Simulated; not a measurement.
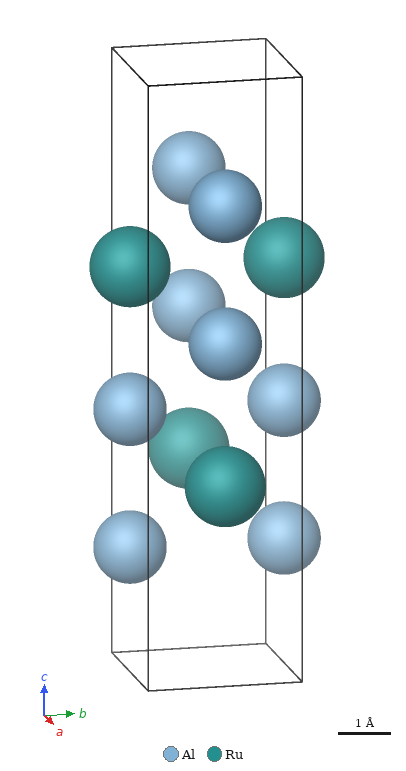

The image is a spheres-only drawing of a crystal, viewed slightly off an axis. The outline marks the conventional unit cell.

Al2Ru, space group P4/nmm (No. 129), a = 3.07 Å, b = 3.07 Å, c = 12.13 Å, α = 90.00°, β = 90.00°, γ = 90.00°.

Level of theory and settings: unnamed code, DFT PBEsol, scalar-relativistic, plane waves, PAW, wavefunction cutoff 420 eV, an 11×11×1 mesh of k-points, Gaussian smearing of 0.1 eV, no spin polarisation.

### Classify it as metallic or gapped, with the value.

No gap: in this calculation bands cross the Fermi level.

### How far is the cell from zero pressure?

The computed pressure is -3.9 GPa (stretched: it would shrink).

The structure was taken from a structure based on an entry of the Materials Project, from which, or from its relaxed cell, a slab was cut. Earlier steps of the study, as a rule a relaxation of our own, may have changed the cell and positions, so they can lie some per cent off the listed ones. The program was used for an electronic-structure calculation on it.

At this level of theory the run's own cell isn't at rest (forces up to 0.9 eV/Å), so its distances can differ from those at equilibrium, the more so the softer the solid.

Run time: the PBEsol single point behind this (6 atoms in its input) took 12 s (wall time) on one thread of Intel Xeon at 2.5 GHz (Skylake/Cascade Lake), with a peak memory of 0.36 GiB. Command: `dft run input.yaml --threads 1 --pin off --max-ram 2560MiB --backend cpu --events-out ev --progress --plain --runs-dir out`. The host was shared with other jobs. The program was a development build.
